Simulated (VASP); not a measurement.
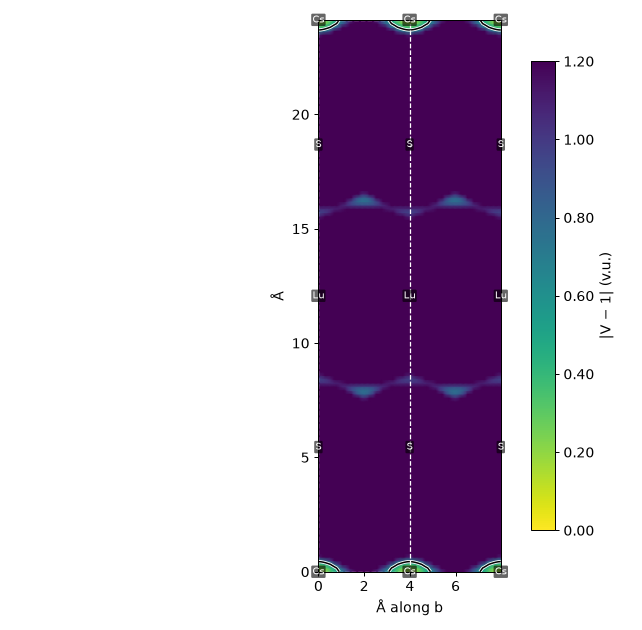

Bond-valence mismatch |V − 1| for Cs+ in CsLuS$_{2}$ (R-3m, No. 166) on the section x = 0.000 (parallel to b and c; the dashed line is one cell); the black line is the 0.6 v.u. contour, and values above the scale's top are cut off.

At each point the valence sum V of a Cs+ ion is computed from the anions within 5 Å (s = exp((R0 − d)/b), R0 fitted to published crystal structures with b = 0.37 Å; R0: Cs+–S 2.855 Å). Points too close to the other cations are excluded (3.2 Å from Lu). The other Cs+ ions are ignored. This is an empirical screen for pathways, not an energy calculation.

Origin of the cell: a cell listed in the Materials Project, as set up for an electronic-structure calculation.

```cif
data_structure
_symmetry_space_group_name_H-M 'R-3m:H'
_symmetry_Int_Tables_number 166
_cell_length_a 3.9880
_cell_length_b 3.9880
_cell_length_c 24.1354
_cell_angle_alpha 90.000
_cell_angle_beta 90.000
_cell_angle_gamma 120.000
_cell_volume 332.43
loop_
_atom_site_label
_atom_site_type_symbol
_atom_site_symmetry_multiplicity
_atom_site_Wyckoff_symbol
_atom_site_fract_x
_atom_site_fract_y
_atom_site_fract_z
_atom_site_occupancy
Lu1 Lu 3 b 0.33333 0.66667 0.16667 1
Cs1 Cs 3 a 0.00000 0.00000 0.00000 1
S1 S 6 c 0.00000 0.00000 0.22592 1
```

In the whole crystal, how are the regions below 0.6 v.u. connected (counting the regions that come within 0.6 Å of a Cs site)?

No path at this level: the regions are isolated pockets that do not connect across cells.

At which mismatch do paths open?

No path opens below 0.7 v.u. These are grid estimates, good to about 0.1 v.u.

What is the valence sum at the Cs sites themselves?

1.15 v.u., against the formal 1.

Cost: the PBE single point behind this (4 atoms in its input) took 11 min (wall time) on one MPI rank of AMD EPYC 9R45 (Zen 5). Command: `mpirun -np 1 vasp_std > vasp.out`. The host was shared with other jobs, which can slow a run.
